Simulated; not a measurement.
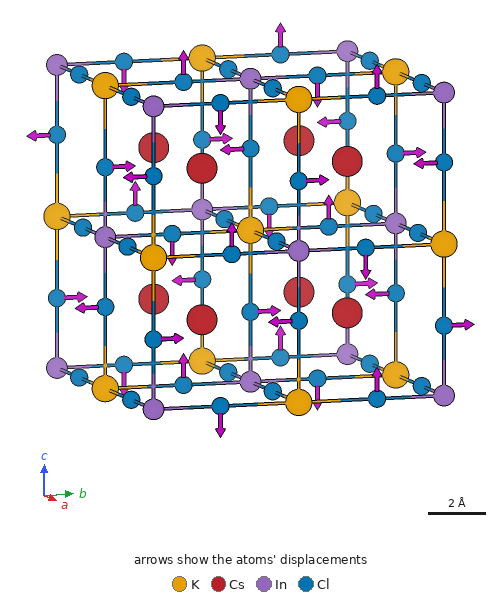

The lowest optical mode of crystalline Cs$_{2}$KInCl$_{6}$, space group Fm-3m (No. 225), at the zone centre. Displacements are drawn as purple arrows; their common scale and sign are arbitrary. A ball-and-stick model of the conventional cell (4 times the calculation's cell), seen slightly off an axis. Lengths and directions refer to the drawn axes. Only the shorter bonds are drawn.

Method: DFT PBEsol, scalar-relativistic, plane waves, PAW.

The input:
```yaml
crystal:
  lattice:
    - [0.0, 5.4445574869, 5.4445574869]
    - [5.4445574869, 0.0, 5.4445574869]
    - [5.4445574869, 5.4445574869, 0.0]
  atoms:
    - { symbol: K, position: [0.5, 0.5, 0.5] }
    - { symbol: Cs, position: [0.75, 0.75, 0.75] }
    - { symbol: Cs, position: [0.25, 0.25, 0.25] }
    - { symbol: In, position: [0.0, 0.0, 0.0] }
    - { symbol: Cl, position: [0.7694968327, 0.2305031673, 0.2305031673] }
    - { symbol: Cl, position: [0.2305031673, 0.2305031673, 0.7694968327] }
    - { symbol: Cl, position: [0.2305031673, 0.7694968327, 0.7694968327] }
    - { symbol: Cl, position: [0.2305031673, 0.7694968327, 0.2305031673] }
    - { symbol: Cl, position: [0.7694968327, 0.2305031673, 0.7694968327] }
    - { symbol: Cl, position: [0.7694968327, 0.7694968327, 0.2305031673] }
basis:
  ecutwfc: 420
kpoints:
  mp_grid: { grid: [4, 4, 4] }
hamiltonian:
  xc: pbesol
scf:
  occupations: { method: gaussian, width: 0.05 }
output:
  eigenvalues: true
phonons:
  method: fd
  supercell: [1, 1, 1]
  amplitude: 0.02
  eigenvectors: true
  dielectric: false
```

Run as
```bash
dft run input.yaml --threads 2 --pin off --max-ram 5120MiB --backend cpu --events-out ev --progress --plain --runs-dir out
```

Frequencies are those without the non-analytic (LO–TO) term.

> Is this crystal at a minimum with respect to the drawn distortion?

No. This is the T₁g mode (triply degenerate; one member of the set is drawn) at 38i cm⁻¹, the lowest optical level, silent by symmetry (neither infrared- nor Raman-active). The K and Cs and In atoms stay at rest; atoms of one kind move against one another, with no net shift of their sublattice. The frequency is imaginary, so the structure is unstable against this distortion. Freezing in the drawn pattern lowers the space group from Fm-3m to I4/m (No. 87).

Cost: the PBEsol phonon run behind this took 69 s of wall time on 2 threads of Arm Neoverse V1, with a peak memory of 0.77 GiB. The host was shared with other jobs. The program was a development build.
